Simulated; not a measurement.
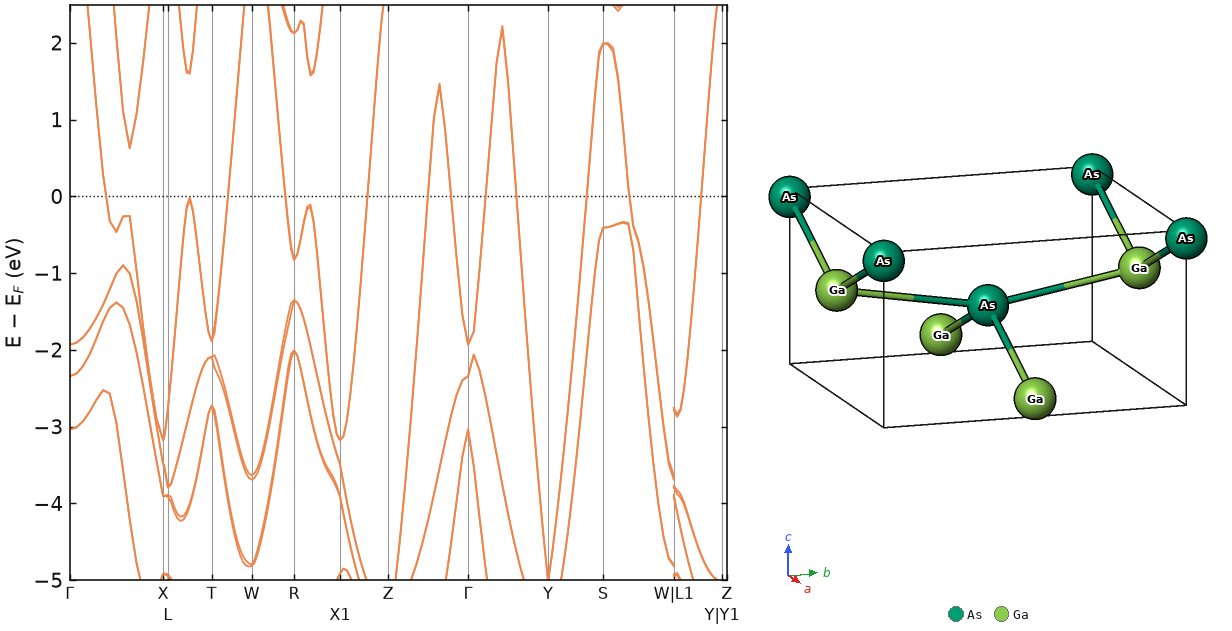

What does this figure show?

Band structure of GaAs, space group Imm2 (No. 44), 2 atoms in the primitive cell (a = 3.91 Å, b = 3.91 Å, c = 3.91 Å, α = 101.29°, β = 95.33°, γ = 135.34°), beside the structure. PBE, built-in PAW, spin-orbit coupling, no magnetisation, 7×7×7 k mesh, 420 eV cutoff, Fermi-Dirac smearing of 0.05 eV. Energies are counted from the Fermi level.

A metal: bands cross the Fermi level along this path. At S the nearest levels lie 0.41 eV below and 1.99 eV above the Fermi level.

The k mesh is thin for a metal, so its Fermi level is uncertain. The usual form of GaAs is zincblende. Bands are joined in order of energy, so crossings between the computed points show as kinks or gaps. In reduced coordinates of the cell that was run, X is (0.33, 0.33, −0.33), L is (0.301, 0.358, −0.301), T is (0, 0.5, 0), W is (0.25, 0.25, 0.25), R is (0.5, 0, 0), X1 is (0.67, −0.33, 0.33), Z is (0.5, −0.5, 0.5), Y is (−0.472, 0.472, 0.472), S is (0, 0, 0.5), L1 is (−0.301, 0.642, 0.301) and Y1 is (0.472, −0.472, 0.528).

Timing: the PBE band structure with spin-orbit coupling behind this (2 atoms in its input) took 29 s of wall time on 2 threads of Arm Neoverse V1, with a peak memory of 0.59 GiB. The host was shared, and the program was a development build.
